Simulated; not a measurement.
Bi2TeSe2

Input file:

```
crystal:
  lattice:
    - [2.11699269, 1.2222462994, 10.2744482146]
    - [-2.11699269, 1.2222462994, 10.2744482146]
    - [0.0, -2.4444925989, 10.2744482146]
  atoms:
    - { symbol: Bi, position: [0.4026366852, 0.4026366852, 0.4026366852] }
    - { symbol: Bi, position: [0.5973633148, 0.5973633148, 0.5973633148] }
    - { symbol: Te, position: [0.0, 0.0, 0.0] }
    - { symbol: Se, position: [0.2149343436, 0.2149343436, 0.2149343436] }
    - { symbol: Se, position: [0.7850656564, 0.7850656564, 0.7850656564] }
kpoints:
  mp_grid: { grid: [8, 8, 8] }
  band_path:
    path:
      - [0.0, 0.0, 0.0]
      - [0.5, 0.5, 0.5]
      - [0.8232329447, 0.1767670553, 0.5]
      - [0.5, -0.1767670553, 0.1767670553]
      - [0.5, 0.0, 0.0]
      - [0.3383835277, -0.3383835277, 0.0]
      - [0.6616164723, 0.0, 0.3383835277]
      - [0.5, 0.0, 0.5]
      - [0.34375, 0.427083, 0.427083]
    npoints: 1
hamiltonian:
  xc: r2scan
scf:
  occupations: { method: fixed }
  n_extra_bands: 5
output:
  forces: true
  stress: true
  eigenvalues: true
  write_density: true
  write_potential: true
  elf: true
  volumetric_format: npy
```

Command:

```sh
dft run input.yaml --threads 4 --pin off --max-ram 4608MiB --backend cpu --events-out ev --progress --plain --runs-dir out
```

Below, planes, directions and counts refer to the conventional cell (a = 4.23 Å, b = 4.23 Å, c = 30.82 Å, α = 90.00°, β = 90.00°, γ = 120.00°).

Space group R-3m; started from the measured structure prototype, which need not be the ambient phase; changed on purpose from its base cell (uniaxial z strain +3.5%).

Method: DFT, r2SCAN, plane waves, PAW.

Q: Predict the valence pseudo-density and electron localisation function between the atoms.

A: Bi–Se (2.88 Å): ρ is about 0.33 e/Å³ halfway; the ELF is about 0.45 at the midpoint and 0.35 at its lowest between the atoms.
Bi–Te (3.25 Å): the density is about 0.21 e/Å³ at the midpoint; the ELF peaks at about 0.65 in the valence shell of Te, 1.3 Å from its nucleus, and drops to about 0.35 between the two atoms.

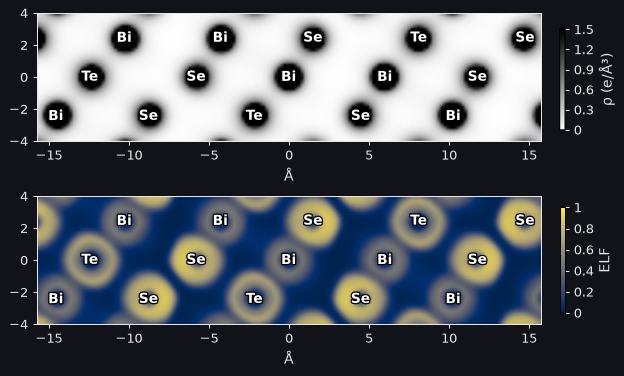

Computed valence pseudo-density and electron localisation function on the (110) plane of the conventional cell, in this order. 

The density is the valence pseudo-density of a PAW calculation; it isn't the true density close to the nuclei.

The r2SCAN single point behind this (5 atoms in its input) took 41 s on 4 threads of Intel Xeon at 2.5 GHz (Skylake/Cascade Lake), with a peak memory of 1.1 GiB. The host was shared, and the program was a development build.
